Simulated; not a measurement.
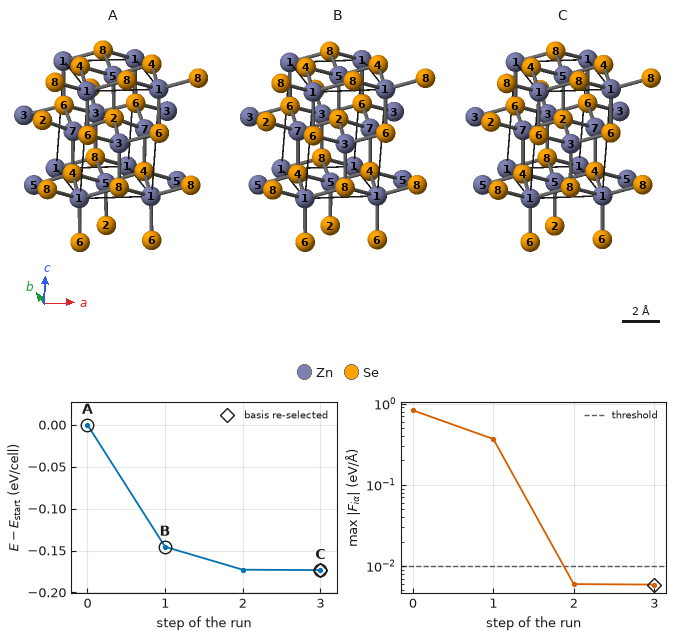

Frames of a relaxation of a crystal of ZnSe (built on the database structure type), marked on the history of the run. A ball-and-stick model of the cell of the calculation, reduced to other axes, seen slightly off an axis. Lengths and directions refer to the drawn axes.

Case: shaken.

The calculation used an electronic-structure code, DFT, PBEsol, plane waves, PAW.

Input
```yaml
crystal:
  lattice:
    - [-0.0308251043, 5.6595204925, 5.586270723]
    - [5.5907813572, -0.0563046029, 5.6117502216]
    - [2.7701088937, 2.8172182107, -0.0028705166]
  atoms:
    - { symbol: Zn, position: [0.0141106572, 0.0019587045, -0.0092656993] }
    - { symbol: Se, position: [0.3802010098, 0.3675644479, 0.7188639887] }
    - { symbol: Zn, position: [0.0056501692, 0.4959586303, 0.0031947139] }
    - { symbol: Se, position: [0.3729851471, 0.8707235621, 0.7520945729] }
    - { symbol: Zn, position: [0.4944006409, 0.0025374381, -0.0159193766] }
    - { symbol: Se, position: [0.8706056555, 0.3734965551, 0.758691759] }
    - { symbol: Zn, position: [0.4820281064, 0.5078272297, -0.0016383412] }
    - { symbol: Se, position: [0.875294454, 0.8711028364, 0.7640754633] }
kpoints:
  mp_grid: { grid: [6, 6, 6] }
hamiltonian:
  xc: pbesol
scf:
  occupations: { method: fermi_dirac, width: 0.05 }
relax:
  f_tol: 0.01
  cell: {}
  max_steps: 120
```

Command:
```bash
dft run input.yaml --threads 2 --pin off --max-ram 2211MiB --backend cpu --events-out ev --progress --plain --runs-dir out
```

### What happens along the run?

Se2 moves most relative to the cell: 0.12 Å roughly along [−3 −1 −1]. By element the largest moves are Se 0.12 Å, Zn 0.12 Å. The drawn cell changes as follows: a 3.951 → 3.985 Å (+0.9 %), b 6.867 → 6.897 Å (+0.4 %), c 6.909 → 6.899 Å (−0.2 %), α 108.8° → 109.4°, β 90.6° → 90.0°, γ 90.5° → 90.0°; the volume changes by +0.8 %. Near-neighbour distances that change, for instance: Se2–Zn7 2.336 → 2.438 Å, Se6–Zn7 2.528 → 2.440 Å, Se4–Zn7 2.374 → 2.440 Å, Zn1–Se8 2.500 → 2.439 Å. Bond angles that change, for instance: Zn3–Se2–Zn7 102.5° → 109.4°, Zn5–Se2–Zn7 115.4° → 109.4°, Se4–Zn1–Se6 115.2° → 109.6°. Within 0.06 Å the space group is P1 at the start and F-43m at the end; at a tighter tolerance it can be lower. After 2 accepted moves (3 points after the start) the energy has fallen by 0.173 eV per cell of the calculation. Largest force component: 0.83 eV/Å at the start, 0.0059 eV/Å at the end. Pressure: 0.74 GPa at the start and 0.00 GPa at the end. At 1 point the geometry stayed and the basis and grid were re-selected for the new cell (energy shift of 0.5 meV per cell of the calculation at most each time). Energy changes below include the shifts from bases selected anew. From step 0 to 1: Se2 moves most (0.08 Å), volume +0.5 %, energy −0.145 eV per cell of the calculation. From step 1 to 3: Zn7 moves most (0.06 Å), volume +0.3 %, energy −27.8 meV per cell of the calculation.

| step | E − E(0), meV/atom | largest force component, eV/Å | pressure, GPa | volume, Å³/atom | note |
| --- | --- | --- | --- | --- | --- |
| 0 | 0.00 | 0.8291 | 0.74 | 22.177 |  |
| 1 | -18.18 | 0.3674 | 0.24 | 22.284 |  |
| 2 | -21.60 | 0.0060 | 0.00 | 22.349 |  |
| 3 | -21.66 | 0.0059 | 0.00 | 22.349 | same geometry, new basis |

Timing: the PBEsol relaxation behind this (8 atoms in its input) took 2 min on 2 threads of Intel Xeon 6975P-C (Granite Rapids), with a peak memory of 1.2 GiB. The host was shared, and the program was a development build.
